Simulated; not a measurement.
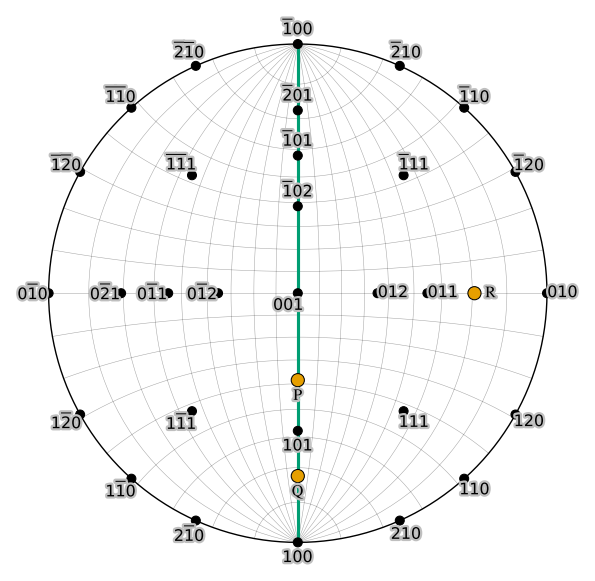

For SiNi, the input geometry of an electronic-structure calculation (not necessarily at equilibrium): stereographic projection of plane normals (upper hemisphere) centred on (0 0 1). Geometry calculated from the standardised cell; symmetry tolerance 0.002 Å.

a = 2.943 Å, b = 3.280 Å, c = 4.677 Å, α = 90.00°, β = 90.00°, γ = 90.00°.

Index the poles marked P, Q, R.

Answer. P is (1 0 2), 38.5° from the centre; Q is (2 0 1), 72.5° from the centre; R is (0 2 1), 70.7° from the centre.

Which zone does the coloured great circle trace?

Answer. The zone [0 1 0]: its poles satisfy k = 0.

What is the angle between the normals of (0 1 0) and (−2 −1 0), and what are their d_hkl = 1/|g|?

Answer. 114.2°; d = 3.280 Å and 1.343 Å.

Cost: the run behind this (4 atoms in its input) took 2.3 min of wall time on one thread of Arm Neoverse V2, with a peak memory of 1.4 GiB. The host was shared, and the program was a development build.
